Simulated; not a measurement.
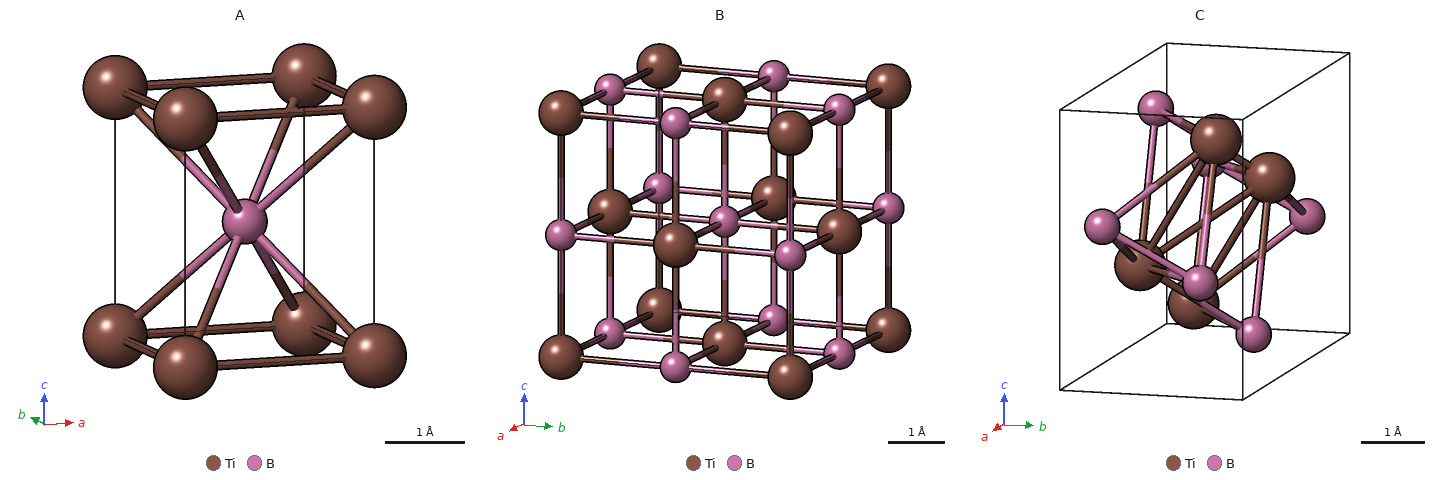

Three structures of TiB, each relaxed to rest (conventional cells in solid outline, small ones repeated, each panel with its own scale). Method: DFT PBE, scalar-relativistic, plane waves, PAW, without spin polarisation.

### What are the structures shown?

A: CuAu (L1₀) type, P4/mmm; B: rock salt (NaCl type), Fm-3m; C: 8 atoms a cell on a primitive orthorhombic lattice, Pnma.

### Rank them by energy, lowest first.

C, then B (+517 meV/atom) and A (+699 meV/atom), energies at zero smearing.

### Collect the results in a table.

| panel | structure | E − E(lowest) (meV/atom) | volume (Å³/atom) | gap (eV) |
| --- | --- | --- | --- | --- |
| C | Pnma | 0 | 10.7 | metal |
| B | Fm-3m | 517 | 11.6 | metal |
| A | P4/mmm | 699 | 10.6 | metal |

Some of these may be structure types tried for this composition rather than known phases, and the most stable form need not be among them. Gaps are taken on the k-mesh or band path of each run.

Timing: 3 timed runs behind this (PBE cell relaxation; inputs of 2 to 8 atoms) needed 6.2 s to 5 min of wall time each, on one thread of various Arm Neoverse and Intel Xeon processors. The hosts were shared, so the times are rough. The program was a development build.
